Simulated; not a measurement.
# AlGaAs$_{2}$: what the fields show

The calculation's input:

```
crystal:
  lattice:
    - [2.0056614335, 1.1579691685, 6.5458783057]
    - [-2.0056614335, 1.1579691685, 6.5458783057]
    - [0.0, -2.3159383371, 6.5458783057]
  atoms:
    - { symbol: Al, position: [0.9841591776, 0.9841591776, 1.0153816914] }
    - { symbol: Ga, position: [0.50012895, 0.50012895, 0.50012895] }
    - { symbol: As, position: [0.12484424, 0.12484424, 0.12484424] }
    - { symbol: As, position: [0.62526893, 0.62526893, 0.62526893] }
basis:
  ecutwfc: 420
kpoints:
  mp_grid: { grid: [12, 12, 12] }
hamiltonian:
  xc: pbesol
scf:
  occupations: { method: gaussian, width: 0.05 }
output:
  forces: true
  stress: true
  eigenvalues: true
  write_density: true
  write_potential: true
  elf: true
  volumetric_format: npy
```

Launched as:

```sh
dft run input.yaml --threads 1 --pin off --max-ram 2560MiB --backend cpu --events-out ev --progress --plain --runs-dir out
```

Below, planes, directions and counts refer to the conventional cell (a = 6.95 Å, b = 4.01 Å, c = 6.94 Å, α = 90.00°, β = 109.48°, γ = 90.00°).

Space group Cm; a structure from a database of computed crystals, not necessarily the ambient phase; changed on purpose from its base cell (all Al atoms moved +0.125 Å, as atom 1 towards its neighbour atom 2 (Ga) at 4.004 A); not relaxed (largest force 1.3 eV/Å).

These are results of DFT PBEsol, scalar-relativistic, plane waves, PAW, not measurements.

The density is the valence pseudo-density of a PAW calculation; it isn't the true density close to the nuclei.

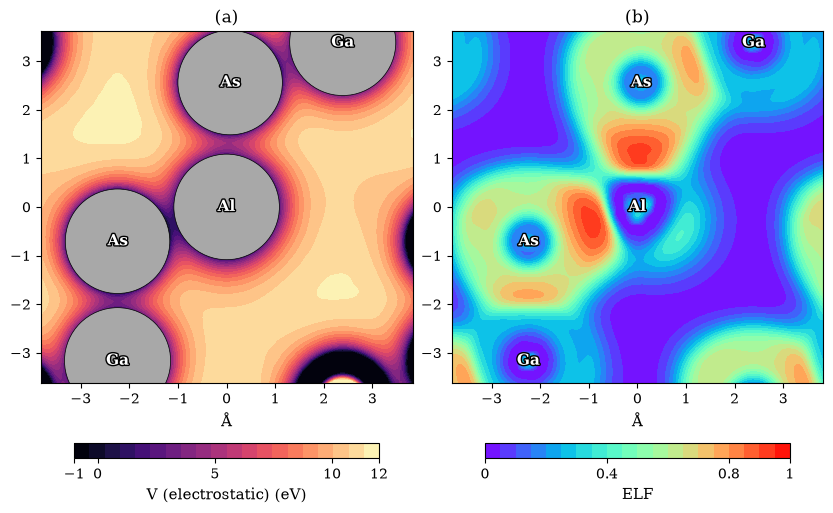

Figure 1. (a) electrostatic potential energy of an electron; (b) ELF on the (010) plane of the conventional cell. Grey discs cover the atomic cores in the potential map.

### Describe what can be read from this map.

The plane passes through Al, Ga and As nuclei. Al–As (2.35 Å): the ELF peaks at about 0.90 between the atoms (a shared electron pair). Ga–As (2.46 Å): the ELF peaks at about 0.75 between the atoms, as expected for a covalent bond. Al–As (2.56 Å): the ELF peaks at about 0.90 between the atoms, as expected for localised, covalent bonding. Outside the cores the potential energy rises away from the atoms and is highest about 2.4 Å from the nearest atoms; its zero is arbitrary.

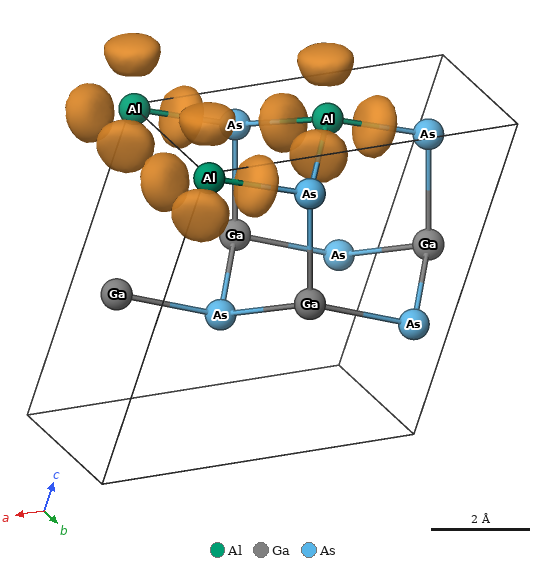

Figure 2. Isosurface of the electron localisation function at 0.8 (orange), seen at an oblique angle. Only the valence region is drawn (cores and ρ < 0.01 e/Å³ removed). Sticks mark near contacts.

### What do the ELF domains correspond to?

The ELF exceeds this value in eight regions between bonded Al–As atoms (shared pairs), counted in one cell of 8 atoms. Regions shared between cells count once.

### Metal or insulator at this level of theory?

It is gapped, with a Kohn–Sham gap of 0.75 eV on the k-point mesh (the band edges may lie off the mesh, which would make the gap smaller).

Time and hardware: the PBEsol single point behind this (4 atoms in its input) needed 43 s of wall time on one thread of AMD EPYC 9R45 (Zen 5), with a peak memory of 1.1 GiB. The host was shared, so the time is rough. The program was a development build.
